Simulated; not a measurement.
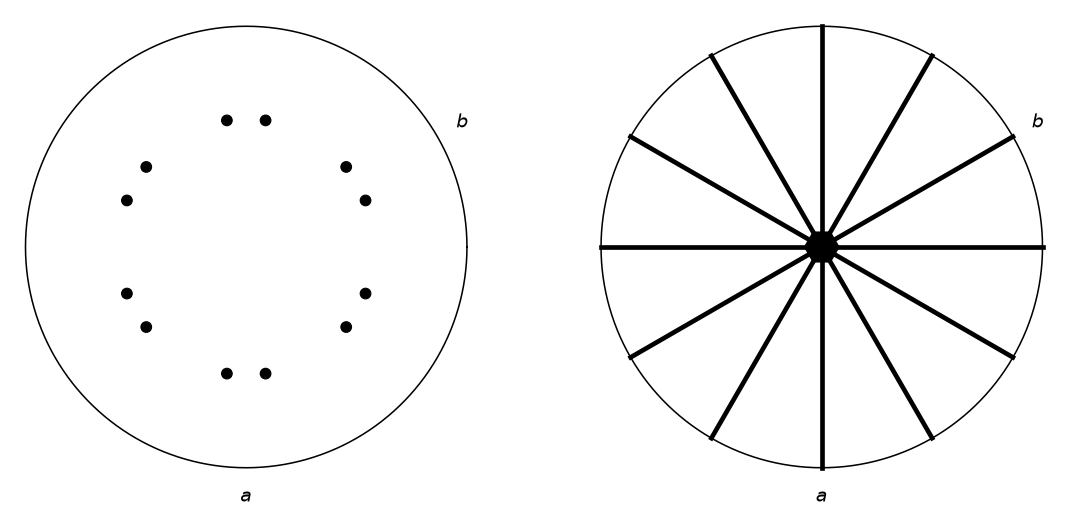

Stereographic projection: filled dots lie in the upper hemisphere, open rings in the lower; heavy lines are mirror planes (a heavy rim: a mirror in the plane of the page); lens, triangle, square and hexagon are 2-, 3-, 4- and 6-fold axes, a lens in an open square is −4, a triangle in an open hexagon −6; thin dashed diameters join the ends of axes that lie in the page; a small open circle marks inversion. The c axis points at the viewer. Left: one general form; right: the symmetry elements. Computed from the symmetry operations of a computed or model structure of composition LiBr.

> Which point group is this?

6mm (C6v), order 12, hexagonal system: one sixfold axis, six mirror planes.

> Can such a crystal be piezoelectric, pyroelectric or chiral?

It is not centrosymmetric; polar, so pyroelectricity and piezoelectricity are allowed; it is not chiral.

Time and hardware: a run of the PBE cell relaxation behind this (4 atoms in its input) took 4 s of wall time on 2 threads of Intel Xeon Platinum 8559C (Emerald Rapids), with a peak memory of 0.5 GiB. The host was shared, so the time is rough. The program was a development build.
